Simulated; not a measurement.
System: GaSe (slab).

Input file:

```
crystal:
  lattice:
    - [3.7703030603, 0.0, 0.0]
    - [-1.8851515301, 3.2651782302, 0.0]
    - [0.0, 0.0, 35.5902716592]
  atoms:
    - { symbol: Se, position: [0.3333333333, 0.6666666667, 0.4324605817] }
    - { symbol: Ga, position: [0.6666666667, 0.3333333333, 0.4656589081] }
    - { symbol: Ga, position: [0.6666666667, 0.3333333333, 0.534370627] }
    - { symbol: Se, position: [0.3333333333, 0.6666666667, 0.5675681444] }
  periodic: [true, true, false]
basis:
  ecutwfc: 420
kpoints:
  mp_grid: { grid: [9, 9, 1] }
  band_path:
    path:
      - [0.0, 0.0, 0.0]
      - [0.05, 0.0, 0.0]
      - [0.1, 0.0, 0.0]
      - [0.15, 0.0, 0.0]
      - [0.2, 0.0, 0.0]
      - [0.25, 0.0, 0.0]
      - [0.3, 0.0, 0.0]
      - [0.35, 0.0, 0.0]
      - [0.4, 0.0, 0.0]
      - [0.45, 0.0, 0.0]
      - [0.5, 0.0, 0.0]
      - [0.4833333333, 0.0333333333, 0.0]
      - [0.4666666667, 0.0666666667, 0.0]
      - [0.45, 0.1, 0.0]
      - [0.4333333333, 0.1333333333, 0.0]
      - [0.4166666667, 0.1666666667, 0.0]
      - [0.4, 0.2, 0.0]
      - [0.3833333333, 0.2333333333, 0.0]
      - [0.3666666667, 0.2666666667, 0.0]
      - [0.35, 0.3, 0.0]
      - [0.3333333333, 0.3333333333, 0.0]
      - [0.3, 0.3, 0.0]
      - [0.2666666667, 0.2666666667, 0.0]
      - [0.2333333333, 0.2333333333, 0.0]
      - [0.2, 0.2, 0.0]
      - [0.1666666667, 0.1666666667, 0.0]
      - [0.1333333333, 0.1333333333, 0.0]
      - [0.1, 0.1, 0.0]
      - [0.0666666667, 0.0666666667, 0.0]
      - [0.0333333333, 0.0333333333, 0.0]
      - [-0.083333, 0.161458, 0.0]
    npoints: 1
hamiltonian:
  xc: lda
scf:
  occupations: { method: gaussian, width: 0.02 }
  n_extra_bands: 6
output:
  forces: true
  stress: true
  eigenvalues: true
  write_density: true
  write_potential: true
  elf: true
  volumetric_format: npy
```

Run with:

```sh
dft run input.yaml --threads 2 --pin off --max-ram 5120MiB --backend cpu --events-out ev --progress --plain --runs-dir out
```

Not relaxed (largest force component 0.4 eV/Å).

The calculation used DFT LDA, scalar-relativistic, plane waves, PAW.

Question: What can the converged valence pseudo-density and electron localisation function tell about the bonding?

Answer: Ga–Ga (2.45 Å): ρ is about 0.44 e/Å³ halfway; the ELF peaks at about 0.70 between the atoms.
Ga–Se (2.48 Å): the density is about 0.48 e/Å³ at the midpoint; the ELF is about 0.70 at the midpoint.

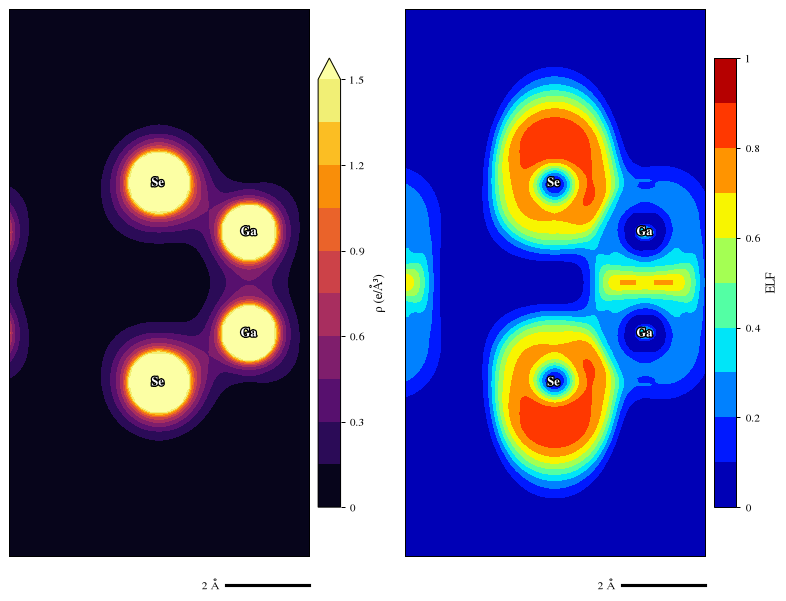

Computed valence pseudo-density and electron localisation function on the (110) plane of the calculation cell, a cut from vacuum to vacuum, in this order. 

The density is the valence pseudo-density of a PAW calculation; it isn't the true density close to the nuclei.

Cost: the run behind this (4 atoms in its input) needed 36 s (wall time) on 2 threads of Arm Neoverse N1, with a peak memory of 0.7 GiB. The host was shared with other jobs. The program was a development build.
